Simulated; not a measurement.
System: KNbO₃, space group P4mm (No. 99).

The given structure:
```yaml
crystal:
  lattice:
    - [3.99308, 0.00000, 0.00000]
    - [0.00000, 3.99308, 0.00000]
    - [0.00000, 0.00000, 4.22059]
  atoms:
    - { symbol: K, position: [0.50000, 0.50000, 0.50650] }
    - { symbol: Nb, position: [0.00000, 0.00000, 0.02429] }
    - { symbol: O, position: [0.50000, 0.00000, 0.97260] }
    - { symbol: O, position: [0.00000, 0.50000, 0.97260] }
    - { symbol: O, position: [0.00000, 0.00000, 0.45881] }
```

Calculation: energy, stress and cell of a relaxed crystal along a series of strains, atoms and what the cell freedom names relaxed within the symmetry; plane waves with PAW datasets, Γ-centred k mesh; energies extrapolated to zero smearing. Level: PBE, no spin polarisation.

```csv
setting,value
wave cutoff,420 eV
k mesh,8×8×6
occupations,Gaussian
smearing width,0.02 eV
strain kind,isotropic
cell freedom,"cell held, all vectors scaled"
```

Predict the energy change against strain. The strain takes the values −3, −2, −1, 0, 1, 2, 3 %.

The energy rises on both sides of the starting structure, which is therefore the lowest of these points. The energy change is 49.44 meV/atom at strain −3 % and 37.74 meV/atom at 3 %; the lowest computed point is at strain 0 % (0.00 meV/atom), and no other minimum shows.

```
strain (%)  energy change (meV/atom)
        -3                     49.44
        -2                     21.00
        -1                      5.02
         0                      0.00
         1                      4.56
         2                     17.47
         3                     37.74
```

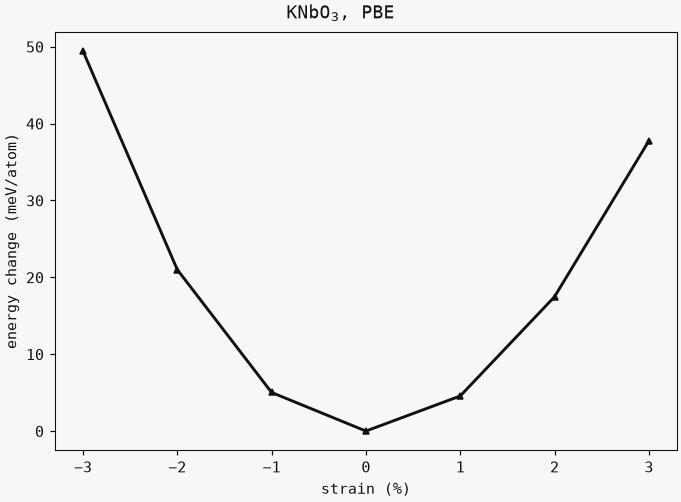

Wall time of the runs with 5 atoms in the input: PBE single point, 9.8 s on one thread of Arm Neoverse V2; PBE relaxation (6 runs), 54 to 71 s each on one thread of Arm Neoverse V1. Launch command: `dft run input.yaml --threads 1 --pin off --max-ram 2560MiB --backend cpu --events-out ev --progress --plain --runs-dir out`. The times give a sense of scale, and aren't a controlled comparison. The hosts were shared with other jobs. The program was a development build.
